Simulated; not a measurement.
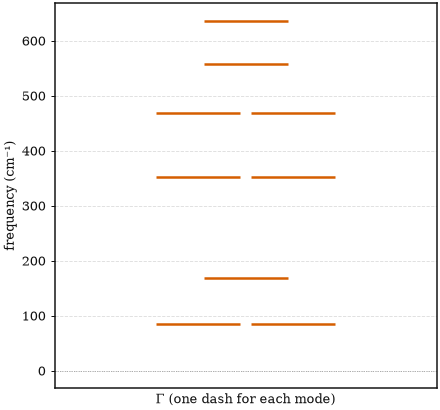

Plotted: zone-centre optical phonon frequencies (the three acoustic modes are left out).

Method: harmonic phonon frequencies at the zone centre with atoms at rest in the given cell, without the long-range term of polar modes, the three translations left out, imaginary frequencies are negative; plane waves with PAW datasets, Γ-centred k mesh. Level: PBE, no spin polarisation.

For which of these solids was it computed?
A. BN, Fmm2 (No. 42), 11.8 Å³/atom
B. TaN, P6_3mc (No. 186), 13.1 Å³/atom
C. MoP, P-6m2 (No. 187), 14.5 Å³/atom

Answer. B, TaN: modes from 84.8 to 636.5 cm⁻¹. The others give: MoP, modes from 390.9 to 400.0 cm⁻¹; BN, modes from 776.4 to 1342.3 cm⁻¹.

For BN, limits of the calculation: symmetry narrowed by fft grid; weakly bound, no dispersion correction.

For MoP, limits of the calculation: metal sensitive to the k mesh.

For TaN, limits of the calculation: metal sensitive to the k mesh.

Time and hardware: 3 timed runs behind this (PBE phonon) needed 65 s to 12 min of wall time each, on one thread of various AMD EPYC and Intel Xeon processors. The hosts were shared, so the times are rough. The program was a development build.
